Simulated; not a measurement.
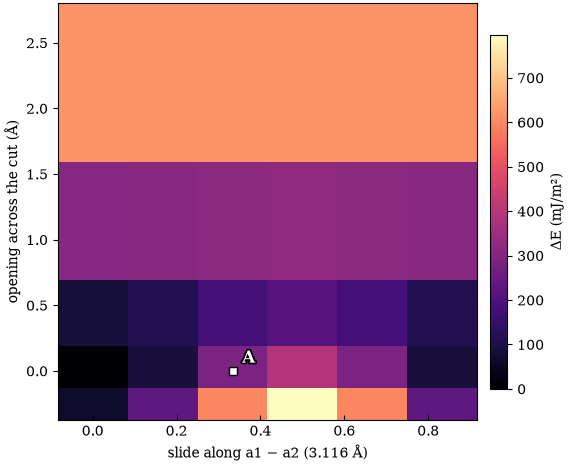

MoS2 (R3m, No. 160; 9 atoms in the cell). 
- Rigid slide and opening across a plane, one cut a cell; the plane is (0 0 −1) of the conventional cell, and the faces at the cut hold S and S.
- Coordinates scanned: (1) slide along a1 − a2 (3.116 Å); (2) opening across the cut.
- Nothing is relaxed (rigid halves).
- Grid: 6 × 5 points; 20 points were computed and 10 follow by symmetry.
- Points are written as (first, second).
- Energies: mJ/m², counted from the lowest grid point.
- All numbers below come from DFT PBEsol+D3(BJ), scalar-relativistic, plane waves, PAW. Settings: cutoff 420 eV, k-mesh 12×12×2 in the order of the run's cell vectors, gaussian smearing 0.05 eV, no spin polarisation.

In the figure: one coloured cell a grid point, the point A.

Is A at rest? If not, where is it pushed?

Answer. A, at (0.333, 0.00 Å), is not a stationary point. The computed force is 1100 mJ/m² for each unit of the axis towards smaller values of slide along a1 − a2 (3.116 Å) and 760 mJ/m² for each Å towards larger values of opening across the cut.

PAW datasets: the set soft_1.

Run time: the run behind this (9 atoms in its input) needed 26 min (wall time) on 2 threads of Arm Neoverse N1. Launch command: `dft run input.yaml --threads 2 --pin off --max-ram 4096MiB --backend cpu --events-out ev --progress --plain --runs-dir out`. The host was shared, so the time is rough. The program was a development build.
